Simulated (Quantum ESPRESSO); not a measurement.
Single-point calculation, with input and output: Pt

The run: single-point calculation of Pt (2 atoms in the cell). Method and program: Kohn-Sham DFT of a periodic cell, PBEsol, SG15 PBE 1.2, no spin polarisation (Quantum ESPRESSO 7.5).

The structure derives from a Materials Project entry.

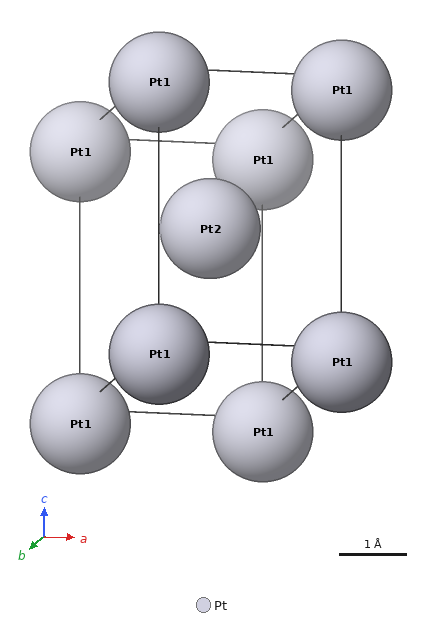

Figure 1. The structure as given in the input (spheres-only view of the cell of the calculation, seen at an oblique angle; atoms are numbered from 1 in the order of the input). An atom can appear more than once, as a periodic image.

Input file:
```python
import numpy as np
from ase.calculators.espresso import Espresso, EspressoProfile
from ase.io import read

atoms = read('Pt.xyz')

input_data = {
    'control': {'calculation': 'scf', 'prefix': 'pwscf', 'outdir': './tmp', 'tprnfor': True, 'tstress': True, 'disk_io': 'nowf'},
    'system': {'ecutwfc': 70.0, 'nbnd': 26, 'input_dft': 'pbesol', 'occupations': 'smearing', 'smearing': 'mp', 'degauss': 0.00999582},
    'electrons': {'conv_thr': 4e-10, 'electron_maxstep': 120, 'mixing_beta': 0.5},
}
pseudopotentials = {'Pt': 'Pt_ONCV_PBE-1.2.upf'}
profile = EspressoProfile(command='pw.x', pseudo_dir='pseudo')
dft = Espresso(profile=profile, input_data=input_data, pseudopotentials=pseudopotentials, kpts=(10, 10, 6), koffset=(0, 0, 0))
atoms.calc = dft

print(f'energy {atoms.get_potential_energy():.8f} eV')
print('forces (eV/A)')
print(np.round(atoms.get_forces(), 6))
print('stress (eV/A^3, Voigt)')
print(np.round(atoms.get_stress(), 8))
print(f'Fermi level {dft.get_fermi_level():.4f} eV')
```

File Pt.xyz:
```
2
Lattice="-1.5842200000 1.5842200000 1.5842200000 1.5842200000 -1.5842200000 1.5842200000 3.1684400000 3.1684400000 0.0000000000" Properties=species:S:1:pos:R:3 pbc="T T T"
Pt     3.0142907998      3.0061164780      0.0226736735
Pt     1.7383692002      1.7465435220      1.5615463265
```

Command:
```bash
OMP_NUM_THREADS=1 python run.py
```

What the program printed:
```
energy -6595.85225306 eV
forces (eV/A)
[[ 4.181584  4.164222 -0.633941]
 [-4.181584 -4.164222  0.633941]]
stress (eV/A^3, Voigt)
[-0.10027567 -0.09907563 -0.15011693  0.02660545  0.02712146 -0.07812695]
Fermi level 21.7114 eV
```

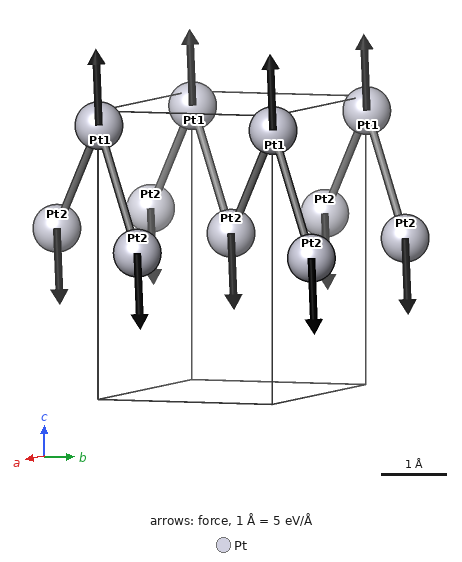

Figure 2. Forces on the atoms as black arrows (ball-and-stick view of the cell of the calculation, seen at an oblique angle; bonded neighbours outside the cell are drawn too; atoms are numbered from 1 in the order of the input). The largest act on Pt1, Pt2 (5.94 eV/Å). The geometry is not a stationary point of this energy.

Results in brief:

| quantity | value |
| --- | --- |
| outcome | converged |
| space group (tolerance 0.01 Å) | P-1 (2) |
| electrons treated | 36 |
| free energy | −6595.8528 eV |
| Fermi energy | 21.711 eV |
| gap on the k-point mesh | none (metallic) |
| pressure | 18.66 GPa |
| largest force (length of the vector) | 5.935 eV/Å |
| hardware | 1 thread of Intel Xeon (Sapphire Rapids), 16 GiB of memory available, shared host |
| wall time | 3.6 min |
| peak memory | 0.31 GiB |

Further notes kept with the run: potentials made for another functional. Points of doubt noted for this run: potentials made for another functional. Spin–orbit coupling is left out, which matters for Pt. The cell is under a pressure of 18.7 GPa at this level, so it is not at its volume of zero pressure.
